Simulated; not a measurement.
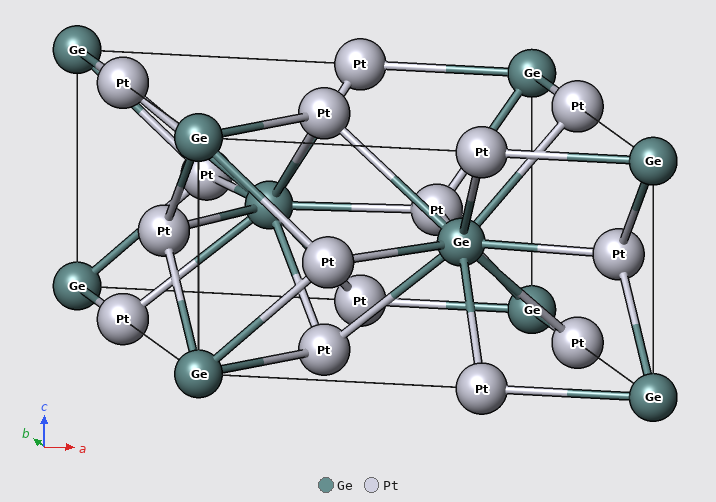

Structure drawing (ball-and-stick), viewed slightly off an axis. Thin lines show the conventional unit cell, with boundary atoms drawn in all their periodic places.

Lattice: a = 6.761 Å, b = 6.761 Å, c = 3.459 Å, α = 90.00°, β = 90.00°, γ = 120.00°.

Bonding distances used: Ge–Pt up to 3.14 Å (cut-off distances).

The composition is GePt2.

Q: Name the space group.

A: P-62m (No. 189), with Ge on 2d, Ge on 1a, Pt on 3f and Pt on 3g.

Q: What is the coordination of Ge?

A: Nine Pt at about 2.4 to 2.7 Å. Some metal-metal contacts may not be counted.

Q: In how many dimensions do the bonds extend?

A: The bonds build a three-dimensional framework.

Starting structure: a structure listed in the Materials Project. Earlier steps of the study, as a rule a relaxation of our own, may have changed the cell and positions, so they can lie some per cent off the listed ones. A calculation with the program used it as input.

A run of the PBEsol single point behind this (9 atoms in its input) took 30 s on 2 threads of Intel Xeon at 2.7 GHz, with a peak memory of 0.73 GiB. The host was shared, so the time is rough. The program was a development build.
